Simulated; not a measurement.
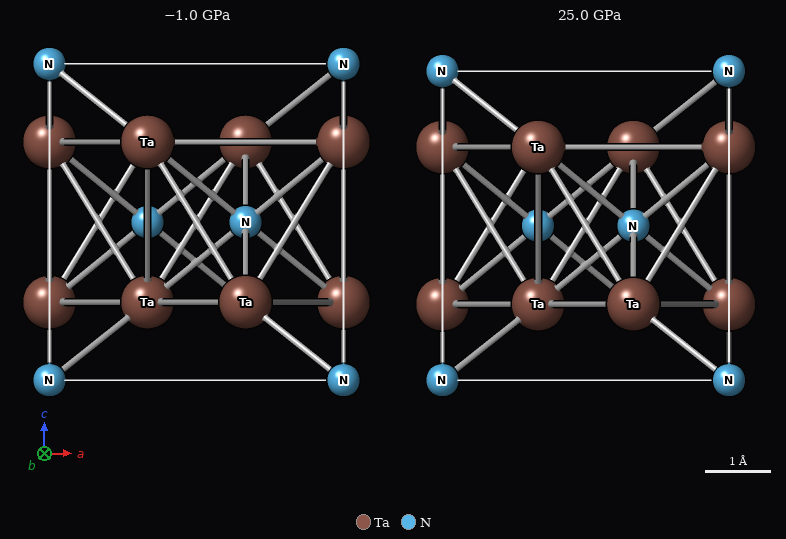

Solid Ta2N (set up in P-31m), relaxed (cell and atoms) at several target pressures. The picture shows the first and the last member. The picture is a ball-and-stick view of the cell of the calculation, seen along the b axis.

Computed with an electronic-structure code: DFT r2SCAN, scalar-relativistic, plane waves, PAW. (plane-wave cutoff 500 eV; k-point mesh 12 × 12 × 8; occupations gaussian; smearing width 0.1 eV; no spin polarisation; cell and atoms relaxed; force threshold 0.008 eV/Å)

```tsv
pressure (GPa)	volume (Å³/atom)	a (Å)	c (Å)
−1.0	13.325	5.297	4.935
0.0	13.281	5.291	4.930
1.0	?	?	?
4.0	13.111	5.267	4.911
12.0	12.801	5.224	4.874
25.0	12.364	5.162	4.823
```

### Estimate the missing row from the others, and compare with the calculation.

Murnaghan's form V = V₀(1 + B′P/B₀)^(−1/B′), with V₀ = 13.281 Å³ from the row at zero pressure, fits the other rows with B₀ = 303 GPa and B′ = 3.88 (largest miss 0.000 Å³). At 1.0 GPa it gives 13.281 × (1 + 3.88 × 1.0/303)^(−1/3.88) = 13.238 Å³ per atom. The calculation gives 13.237 Å³/atom (a = 5.285 Å, c = 4.926 Å). The estimate is 0.001 Å³/atom too high. From the first member to the last: Ta–Ta 3.007 → 2.931 Å, Ta–Ta 3.057 → 2.985 Å, N–Ta 2.144 → 2.092 Å.

The whole series:

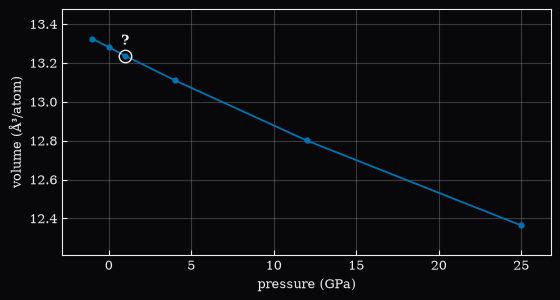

Whether another phase lies lower wasn't checked.

Time and hardware: 6 of the runs behind this (inputs of 9 atoms) needed 3.8 to 11 min of wall time each (median 5 min), on 2 threads of Arm Neoverse V1 or Intel Xeon at 2.5 GHz (Skylake/Cascade Lake). Of these: r2SCAN cell relaxation, 11 min. Launch command: `dft run input.yaml --threads 2 --pin off --max-ram 5120MiB --backend cpu --events-out ev --progress --plain --runs-dir out`. The hosts were shared with other jobs. The program was a development build.
